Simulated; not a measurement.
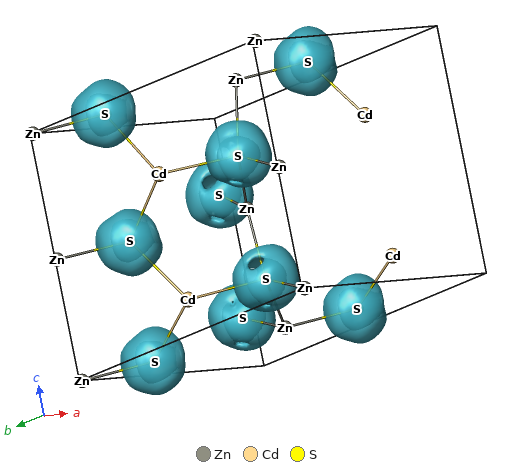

Zn₄Cd₄S₇ (cell charge +2, with a compensating background) (cell with a defect). Isosurface of the electron localisation function at 0.8 (cyan), seen at an oblique angle. Core shells and regions of very low density are left out. Sticks mark near contacts.

The calculation used DFT PBE, scalar-relativistic, plane waves, PAW.

In a PAW calculation such maps are meaningful between the atoms, not at the nuclei.

```
CELL_PARAMETERS angstrom
2.00307 -3.46943 6.62392
2.00307 -3.46943 -6.62392
4.00615 6.93885 0.00000
ATOMIC_POSITIONS crystal
Zn 0.00864 0.99875 0.49040
Zn 0.47710 0.53257 0.49220
Zn 0.01048 0.99656 0.99864
Zn 0.51887 0.50493 0.99862
Cd 0.58127 0.04832 0.11450
Cd 0.10961 0.56627 0.16007
Cd 0.58624 0.05065 0.68417
Cd 0.15035 0.61486 0.68337
S 0.79227 0.88752 0.16309
S 0.30030 0.37675 0.16040
S 0.79603 0.88456 0.66185
S 0.29442 0.38298 0.66173
S 0.18498 0.81764 0.48480
S 0.70023 0.33195 0.99861
S 0.18160 0.81331 0.99757
```

Question: Where are the electrons localised?

Answer: The ELF exceeds this value in seven regions wrapped around S (the valence shell of each), counted in one cell of 15 atoms. Regions shared between cells count once. Profiles from the grid: Zn–S (2.31 Å): the ELF peaks at about 0.90 in the valence shell of S, 0.8 Å from its nucleus, and is about 0.60 at the midpoint. Cd–S (2.47 Å): the ELF peaks at about 0.85 in the valence shell of S, 0.8 Å from its nucleus, and is about 0.35 at the midpoint.

Time and hardware: the PBE relaxation behind this (15 atoms in its input) needed 22 min of wall time on 4 threads of Arm Neoverse N1, with a peak memory of 1.7 GiB. Command: `dft run input.yaml --threads 4 --pin off --max-ram 9216MiB --backend cpu --events-out ev --progress --plain --runs-dir out`. The host was shared with other jobs. The program was a development build.
